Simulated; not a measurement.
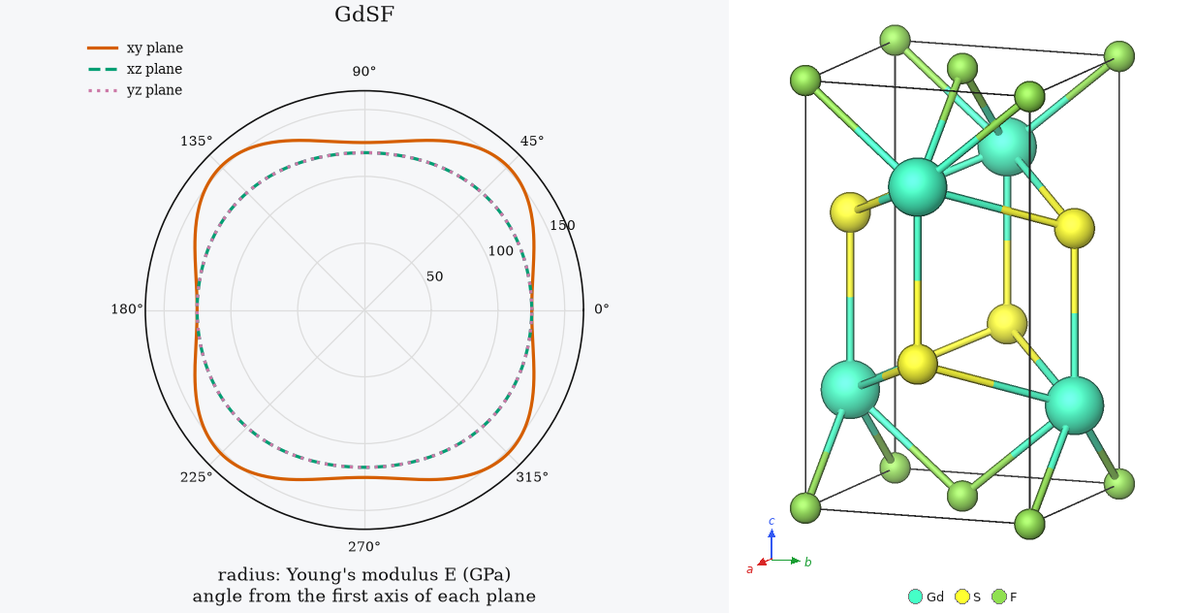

Computed with an electronic-structure code: plane-wave density functional theory, PAW datasets, Gaussian smearing 0.05 eV: elastic constants from the stress of strained cells with relaxed atoms, Voigt order in the Cartesian frame of the cell vectors, engineering shear strains. Level: PBE+U, collinear spin. Hubbard U_eff: Gd 6 eV. The state reached is ferromagnetic.

- PAW set: soft_2
- wave cutoff: 420 eV
- k mesh: 6×6×4
- symmetry use: detected

The given structure:
```yaml
crystal:
  lattice:
    - [3.85398, 0.00000, 0.00000]
    - [0.00000, 3.85398, 0.00000]
    - [0.00000, 0.00000, 6.93195]
  atoms:
    - { symbol: Gd, position: [0.50000, 0.00000, 0.23049] }
    - { symbol: Gd, position: [0.00000, 0.50000, 0.76951] }
    - { symbol: S, position: [0.50000, 0.00000, 0.64449] }
    - { symbol: S, position: [0.00000, 0.50000, 0.35551] }
    - { symbol: F, position: [0.00000, 0.00000, 0.00000] }
    - { symbol: F, position: [0.50000, 0.50000, 0.00000] }
```

**Figure.** Young's modulus as a function of direction in the xy, xz and yz planes for GdSF, space group P4/nmm (No. 129). The cell is drawn beside the plot.

Over all directions E runs from 118 to 152 GPa, a ratio of 1.29. E is 125 GPa along x, 125 GPa along y and 118 GPa along z, and 136 GPa along the body diagonal x + y + z. The Hill averages are K = 102 GPa and G = 51 GPa, Poisson's ratio 0.29; K/G = 1.99.

Keep in mind: state of the open shells carried from another run.

Run time: the PBE+U elastic-constant run behind this (6 atoms in its input) took 4.6 min of wall time on 4 threads of Arm Neoverse V1, with a peak memory of 1 GiB. Launch command: `dft run input.yaml --threads 4 --pin off --max-ram 8192MiB --backend cpu --events-out ev --progress --plain --runs-dir out`. The host was shared, and the program was a development build.
